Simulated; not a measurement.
System: CH on a slab of content Rh.

Structure:
```
CELL_PARAMETERS angstrom
2.67290 0.00000 0.00000
-1.33640 2.31480 0.00000
0.00000 0.00000 23.54710
ATOMIC_POSITIONS crystal
Rh 0.66667 0.33333 0.36098
Rh 0.33333 0.66667 0.45366
Rh 0.00000 0.00000 0.54456
Rh 0.66667 0.33333 0.63579
```

Input of one of the runs behind the figure:
```
crystal:
  lattice:
    - [2.6728587958, 0.0, 0.0]
    - [-1.3364293979, 2.3147636179, 0.0]
    - [0.0, 0.0, 26.6471402043]
  atoms:
    - { symbol: Rh, position: [0.6666666667, 0.3333333333, 0.3189835733] }
    - { symbol: Rh, position: [0.3333333333, 0.6666666667, 0.4008827959] }
    - { symbol: Rh, position: [0.0, 0.0, 0.4812096954] }
    - { symbol: Rh, position: [0.6666666667, 0.3333333333, 0.5618282748] }
    - { symbol: C, position: [0.3333333333, 0.6666666667, 0.6196205928] }
    - { symbol: H, position: [0.3333333333, 0.6666666667, 0.6609008199] }
basis:
  ecutwfc: 420
kpoints:
  mp_grid: { grid: [12, 12, 1] }
hamiltonian:
  xc: pbesol
scf:
  occupations: { method: gaussian, width: 0.1 }
output:
  forces: true
  eigenvalues: true
  write_density: true
  write_potential: true
  elf: true
  volumetric_format: npy
relax:
  adjacent_minimum: "off"
  f_tol: 0.03
  max_steps: 70
  constraints: [{ sites: [0, 1] }]
efield:
  axis: 3
  dipole_correction: true
  ramp_width: 0.04
```

Run as:
```bash
dft run input.yaml --threads 2 --pin off --max-ram 5120MiB --backend cpu --events-out ev --progress --plain --runs-dir out
```

Computed with an electronic-structure code: adsorption at several starting sites on a slab cut from the named crystal, one adsorbate a surface cell, the lower planes held, the adsorption energy counts from the clean slab and the free, spin-polarised adsorbate, negative where bound, plane waves with PAW datasets, Γ-centred k mesh. Level: PBEsol, no spin polarisation.

crystal formula Rh; crystal space group number 225; Miller index h 1; Miller index k 1; Miller index l 1; top plane Rh; bottom plane Rh; planes 4; surface cell (1, 1); slab thickness as cut 6.55 Å; vacuum 17 Å; surface area 6.187 Å²; wave cutoff 420 eV; k mesh 12×12×1; occupations Gaussian; smearing width 0.1 eV; boundary dipole corrected; adsorbate CH.

Sites are named by a rule of distances and placed in fractions of the cell vectors a and b; the slab's top layers relax too; key: 1 = top site at (0.67, 0.33); 2 = hollow site at (0.33, 0.67); 3 = bridge site at (0.17, 0.83).

Describe the result: the adsorption energy of each starting site.

The adsorbate slid sideways from no. 3 (by 0.8 Å). Among these starts the lowest are no. 2 and no. 3, which are equal within what the calculation resolves; no. 1 is 1.832 eV higher.

```csv
starting site,adsorption energy (eV),height over highest slab atom (Å),lateral move (Å),dipole change (e Å)
no. 1,-4.795,1.763,0.00,0.097
no. 2,-6.627,1.211,0.00,0.078
no. 3,-6.627,1.212,0.76,0.079
```

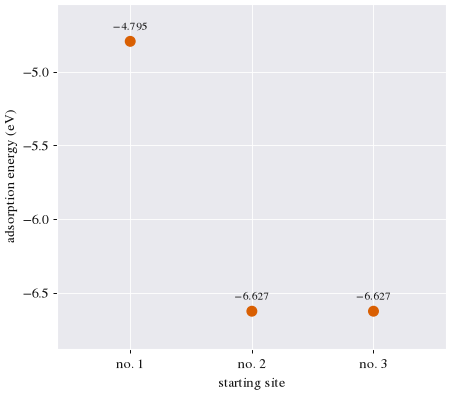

Keep in mind: xc potential rough in thin density.

Timing: 4 timed runs behind this (PBEsol relaxation; inputs of 4 to 6 atoms) took 25 s to 2.6 min of wall time each, on 2 threads of Arm Neoverse V2 or Intel Xeon Platinum 8375C (Ice Lake). The hosts were shared, so the times are rough. The program was a development build.
